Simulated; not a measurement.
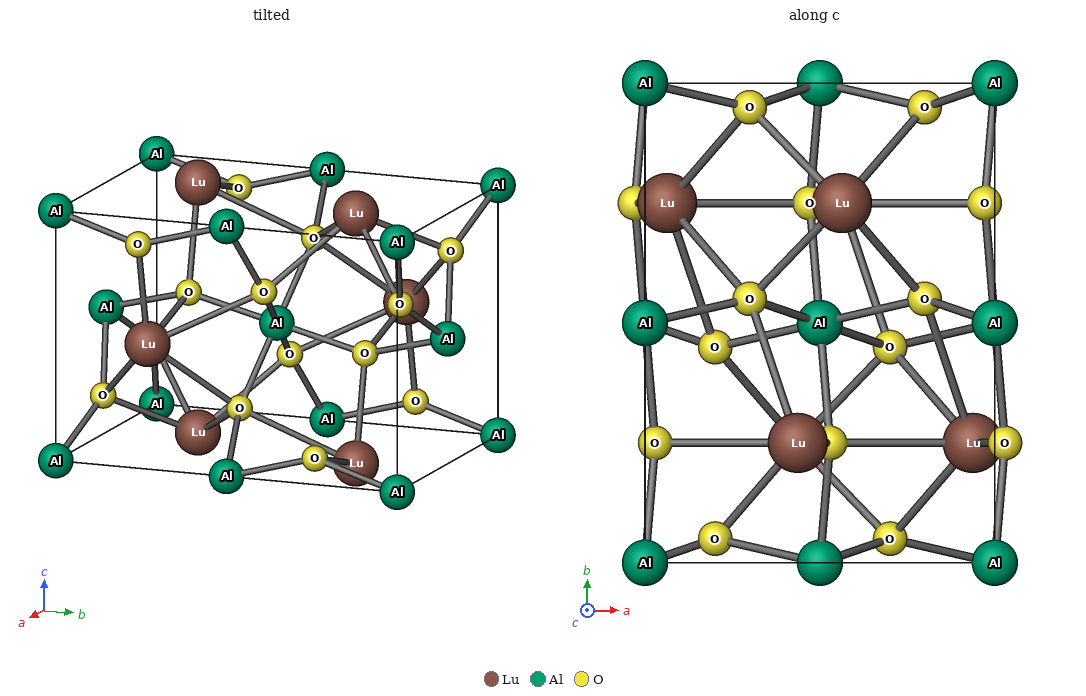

Ball-and-stick representation of a periodic structure, projected slightly off an axis and along the c axis. The lines enclose the conventional unit cell; boundary atoms appear with their images.

LuAlO3, space group Pnma (No. 62), a = 5.329 Å, b = 7.307 Å, c = 5.094 Å, α = 90.00°, β = 90.00°, γ = 90.00°. Its origin is a structure listed in the Materials Project. Earlier steps of the study may have refined or changed the cell and positions. It was run through an electronic-structure code as a DFT input.

This one geometry was computed with an electronic-structure code (DFT, plane waves, PAW) at five levels of theory: PBE with spin-orbit coupling, PBE, PBE0, r2SCAN and HSE06. It was relaxed beforehand with r2SCAN.

Which level gives the highest pressure at this volume, and what does that say about its equilibrium volume?

Answer. Highest: PBE with spin-orbit coupling (6.2 GPa) and PBE (6.4 GPa), which points to the largest equilibrium volume. Lowest, with the smallest volume: PBE0 (0.5 GPa), r2SCAN (0.0 GPa) and HSE06 (0.4 GPa). Levels within 0.5 GPa of each other can't be told apart.

How does the band gap change with the level of theory?

Answer. PBE with spin-orbit coupling: a gap of 5.91 eV, direct; PBE: a gap of 5.94 eV, direct; r2SCAN: a gap of 6.78 eV, direct; HSE06: a gap of 7.76 eV, direct; PBE0: a gap of 8.50 eV, direct.

Collect the results in a table.

Answer.
| level | cutoff (eV) | k-mesh of the run's cell | gap (eV) | pressure (GPa) |
| --- | --- | --- | --- | --- |
| PBE with spin-orbit coupling | 420 | 6×4×6 | 5.91 | 6.2 |
| PBE | 420 | 6×4×6 | 5.94 | 6.4 |
| PBE0 | 420 | 4×2×4 | 8.50 | 0.5 |
| r2SCAN | 500 | 6×4×6 | 6.78 | 0.0 |
| HSE06 | 420 | 4×2×4 | 7.76 | 0.4 |

Gaps are taken on the k-mesh, the band path or extra points of each run.

Run times: 5 timed runs behind this (inputs of 20 atoms) needed 40 s to 3.7 min of wall time each (median 44 s), on one NVIDIA H100 GPU, with 2 threads of AMD EPYC 7R13 (Zen 3). Among them: r2SCAN single point, 40 s; PBE band structure, 41 s; PBE0 single point, 2.8 min; HSE06 single point, 3.7 min. The times give a sense of scale, and aren't a controlled comparison. The hosts were shared with other jobs. The program was a development build.
